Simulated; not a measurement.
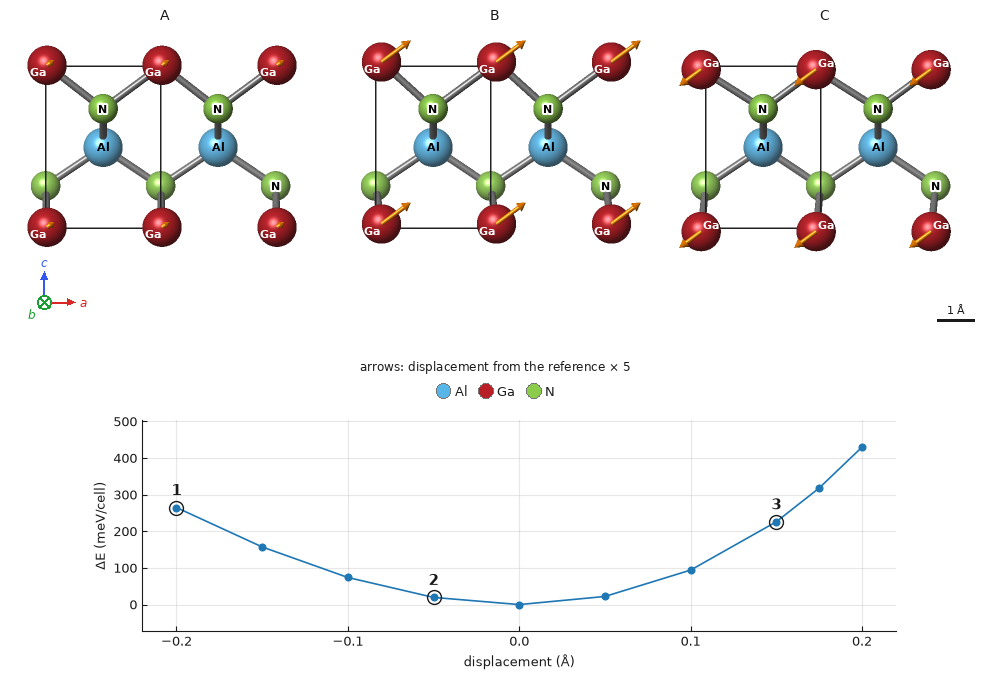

A scan of solid AlGaN2 (P-4m2): the whole Ga sublattice is shifted rigidly, towards the nearest copy of atom 3 (N) at 1.951 Å, all else fixed. The frames are shuffled; the numbered points of the plot belong to them. A ball-and-stick model of the cell of the calculation, repeated 2 × 2 × 1 with one cell outlined, seen along the b axis. Orange arrows: displacements from the reference.

All numbers below come from an electronic-structure code, DFT r2SCAN, scalar-relativistic, plane waves, PAW. Settings: plane-wave cutoff 500 eV; k-point mesh 8 × 8 × 6; occupations gaussian; smearing width 0.05 eV; no spin polarisation. Energies (free energies at the smearing named) are counted from the cell as listed in its source, which wasn't relaxed.

**Match the frames to the points.**

Point 1 is frame B (the displacement −0.20 Å, 265 meV/cell); 2 is frame A (the displacement −0.05 Å, 20 meV/cell); 3 is frame C (the displacement 0.15 Å, 226 meV/cell). The lowest computed point lies at the displacement 0.00 Å (0 meV/cell). At the ends of the scan the energy is 265 meV/cell (−0.20 Å) and 430 meV/cell (0.20 Å). The curvature at zero is about 17 eV/Å² per cell. The well is lopsided: at ±0.200 Å the energy is 1.6 times higher on the positive side. At the highest point the shortest interatomic distance is 1.75 Å, against 1.89 Å in the reference. The distortion takes the space group from P-4m2 to Pm.

Timing: 10 of the runs behind this (r2SCAN single point; inputs of 4 atoms) took 4.9 to 41 s of wall time each (median 34 s), on one thread of Intel Xeon 6975P-C (Granite Rapids) or Intel Xeon at 2.5 GHz (Skylake/Cascade Lake). Launch command: `dft run input.yaml --threads 1 --pin off --max-ram 2560MiB --backend cpu --events-out ev --progress --plain --runs-dir out`. The hosts were shared with other jobs. The program was a development build.
